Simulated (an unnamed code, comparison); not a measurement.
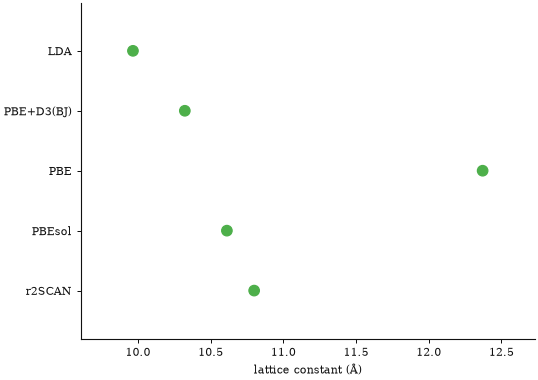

The plot gives the lattice constant a (Fddd, standard setting) of S (orthorhombic alpha), space group Fddd (No. 70) by several levels of theory; the measured value is left out.

Computed with the unnamed code: density functional and related methods for the ideal system with static nuclei, beside a published experiment.

- measurement temperature: 100 K

The measurement: powder XRD; microcrystalline S8 from biorefinery desulfurization.

Settings: LDA: 420 eV, k mesh 4×4×4, own relaxed cell; PBE+D3(BJ): 420 eV, k mesh 4×4×4, own relaxed cell; PBE: 420 eV, k mesh 4×4×4, own relaxed cell; PBEsol: 420 eV, k mesh 4×4×4, own relaxed cell; r2SCAN: 500 eV, k mesh 4×4×4, own relaxed cell.

### What does the experiment give, and which level comes nearest?

The measured value is 10.3761 ± 0.0004 Å. Nearest: PBE+D3(BJ). From nearest to farthest: PBE+D3(BJ) 10.32 (−0.5 %); PBEsol 10.61 (+2.3 %); LDA 9.97 (−4.0 %); r2SCAN 10.80 (+4.1 %); PBE 12.37 (+19 %) (values in Å). The measurement lies within the span of the levels: LDA falls short and PBE overshoots, the usual pattern of over- and underbinding; PBE lacks the dispersion attraction, which the corrected levels supply.

Keep in mind: about the measurement and the calculation: same lattice constant, with slight thermal expansion at 100 K against static nuclei.

Wall-clock times with 32 atoms in the input, where recorded: PBE+D3(BJ) single point, 20 s; PBE+D3(BJ) cell relaxation, 3.4 min; LDA cell relaxation, 3.5 min; PBEsol cell relaxation, 4 min; r2SCAN cell relaxation, 8.1 min; PBE cell relaxation, 15 min. They ran on 8 threads of Arm Neoverse V1. The times give a sense of scale, and aren't a controlled comparison. The hosts were shared, and the unnamed code was a development build.
